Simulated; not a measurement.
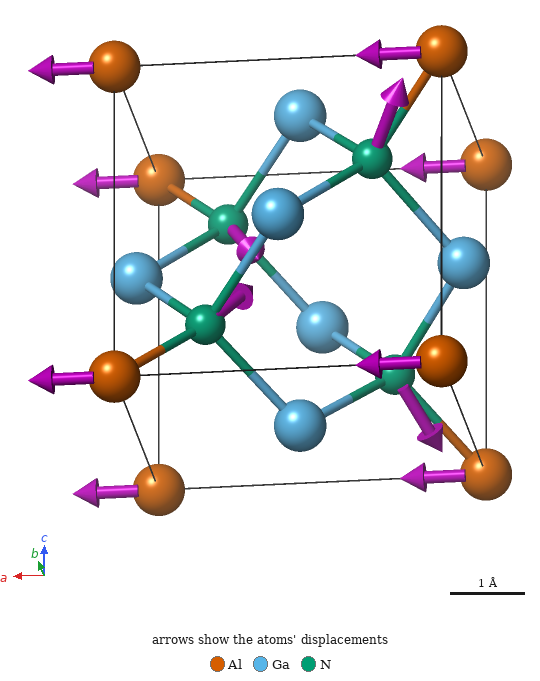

Normal modes of a crystal of AlGa3N4, space group P-43m (No. 215), at the zone centre. The optical levels lie at 189 (×3), 232 (×3), 409 (×3), 559 (×3), 594 (×3), 651 (×3), 671 (×2), 692 cm⁻¹. One mode is drawn. Displacements are drawn as purple arrows; their common scale and sign are arbitrary. Style: ball-and-stick. Shown: the cell of the calculation, from a free direction.

These are results of an electronic-structure code, DFT PBEsol, scalar-relativistic, plane waves, PAW, not measurements. Set-up: plane-wave cutoff 420 eV; k-point mesh 6 × 6 × 6; occupations fixed; no spin polarisation.

Frequencies are those without the non-analytic (LO–TO) term.

Which of these frequencies is the drawn mode's?

The level at 651 cm⁻¹. This is the T₂ mode (triply degenerate; one member of the set is drawn), optical level 6 of 8, counted from below, infrared- and Raman-active by symmetry. The Ga atoms hardly move; it stretches short Al–N bonds (1.90 Å); the kinetic energy is shared as N 75 %, Al 25 %. Its infrared intensity is 35 (D/Å)²/amu for the set.

Timing: a run of the PBEsol phonon calculation behind this needed 5.2 min of wall time on 2 threads of Intel Xeon at 2.5 GHz (Skylake/Cascade Lake), with a peak memory of 1.9 GiB. The host was shared, and the program was a development build.
